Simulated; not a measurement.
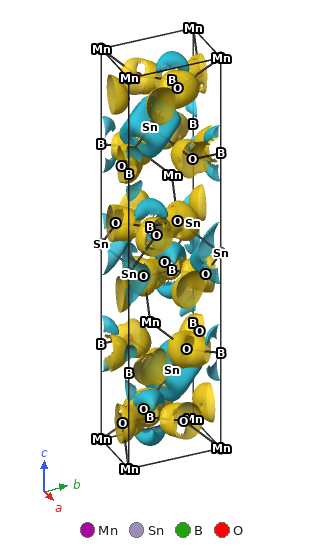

Figure. MnSnB2O6. Bonding charge density, ρ(crystal) − Σ ρ(neutral atoms): yellow surfaces at +0.1 and cyan ones at −0.1 e/Å³, in the conventional cell seen slightly off an axis (the regions close to the nuclei are left out). Cores are masked to 0.9 Å (Mn), 0.9 Å (Sn), 0.7 Å (B) and 0.6 Å (O).

Space group R-3; spin-polarised. Net moment 5.0 μB in the 10-atom cell of the calculation; other magnetic orders weren't tried.

Level of theory: DFT r2SCAN, scalar-relativistic, plane waves, PAW.

In a PAW calculation such maps are meaningful between the atoms, not at the nuclei.

```cif
data_structure
_symmetry_space_group_name_H-M 'P 1'
_symmetry_Int_Tables_number 1
_cell_length_a 4.7810
_cell_length_b 4.7810
_cell_length_c 15.3810
_cell_angle_alpha 90.000
_cell_angle_beta 90.000
_cell_angle_gamma 120.000
_cell_volume 304.48
loop_
_atom_site_label
_atom_site_type_symbol
_atom_site_fract_x
_atom_site_fract_y
_atom_site_fract_z
_atom_site_occupancy
Mn1 Mn 0.66667 0.33333 0.33333 1
Mn2 Mn 0.33333 0.66667 0.66667 1
Mn3 Mn 0.00000 0.00000 0.00000 1
Sn1 Sn 0.66667 0.33333 0.83333 1
Sn2 Sn 0.00000 0.00000 0.50000 1
Sn3 Sn 0.33333 0.66667 0.16667 1
B1 B 0.66667 0.33333 0.57773 1
B2 B 0.33333 0.66667 0.91107 1
B3 B 0.00000 0.00000 0.24440 1
B4 B 0.00000 0.00000 0.75560 1
B5 B 0.66667 0.33333 0.08893 1
B6 B 0.33333 0.66667 0.42227 1
O1 O 0.94667 0.31783 0.57863 1
O2 O 0.61333 0.65117 0.91197 1
O3 O 0.28000 0.98450 0.24530 1
O4 O 0.68217 0.62883 0.57863 1
O5 O 0.34883 0.96217 0.91197 1
O6 O 0.01550 0.29550 0.24530 1
O7 O 0.37117 0.05333 0.57863 1
O8 O 0.03783 0.38667 0.91197 1
O9 O 0.70450 0.72000 0.24530 1
O10 O 0.72000 0.01550 0.75470 1
O11 O 0.38667 0.34883 0.08803 1
O12 O 0.05333 0.68217 0.42137 1
O13 O 0.98450 0.70450 0.75470 1
O14 O 0.65117 0.03783 0.08803 1
O15 O 0.31783 0.37117 0.42137 1
O16 O 0.29550 0.28000 0.75470 1
O17 O 0.96217 0.61333 0.08803 1
O18 O 0.62883 0.94667 0.42137 1
```

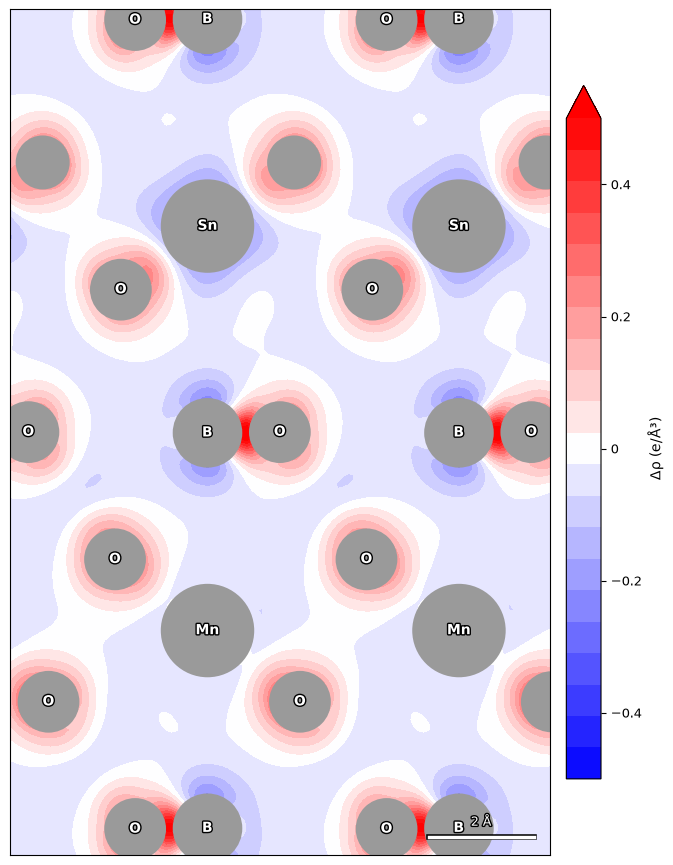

Second picture: a map on the (010) plane of the conventional cell, with grey discs over the atomic cores.

Q: What does the deformation density say about the bonding?

A: B–O (1.38 Å): Δρ is +0.56 e/Å³ at the midpoint (inside or at the edge of a masked core, so read it with care). O–Sn (2.06 Å): Δρ is +0.019 e/Å³ at the midpoint (close to a masked core, so read it with care). Mn–O (2.22 Å): Δρ is about zero at the midpoint, so little or no bond charge builds up halfway. Over the whole cell, outside the masked cores, the largest gain lies in the shortest B–O contact, between the masked cores, and the largest loss lies at the edge of the masked core of B. In all about 0.31 e an atom is rearranged against the free atoms. Bader charges: Mn +1.59, Sn +2.66, B +2.42 and O −1.52 e.

The run behind this (10 atoms in its input) took 3.5 min of wall time on 2 threads of Intel Xeon at 2.5 GHz (Skylake/Cascade Lake), with a peak memory of 0.93 GiB. Command: `dft run input.yaml --threads 2 --pin off --max-ram 4096MiB --backend cpu --events-out ev --progress --plain --runs-dir out`. The host was shared with other jobs. The program was a development build.
